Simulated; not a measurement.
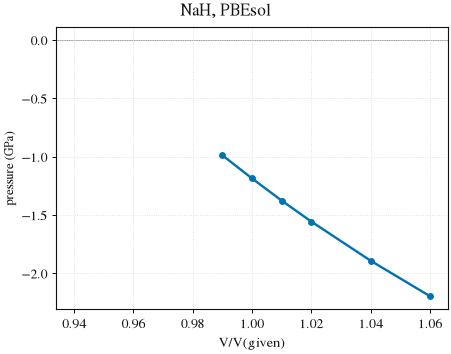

Plotted: pressure against V/V(given) for NaH, space group Fm-3m (No. 225).

Cell as given: a = 3.451 Å, b = 3.451 Å, c = 3.451 Å, α = 60.00°, β = 60.00°, γ = 60.00°; 2 atoms.

Method: periodic Kohn-Sham DFT of a crystal at fixed atoms, scaled to the stated factor times the given cell; pressure positive in compression. Level: PBEsol.

method frozen-core PAW; relativity scalar; k mesh 9×9×9; occupations Fermi–Dirac; smearing width 0.03 eV; wave cutoff 420 eV; PAW set soft_2.

V(given) is 14.53 Å³/atom.

The points at V/V(given) 0.94, 0.96 and 0.98 are left out of the plot. What values does the calculation give there?

```tsv
V/V(given)	pressure (GPa)
0.94	0.173
0.96	-0.326
0.98	-0.777
```

Keep in mind: PAW files made with PBE.

Cost: 9 timed runs behind this (inputs of 2 atoms) took 1.3 to 9.5 s of wall time each (median 1.4 s), on one thread of Arm Neoverse V1. The hosts were shared with other jobs. The program was a development build.
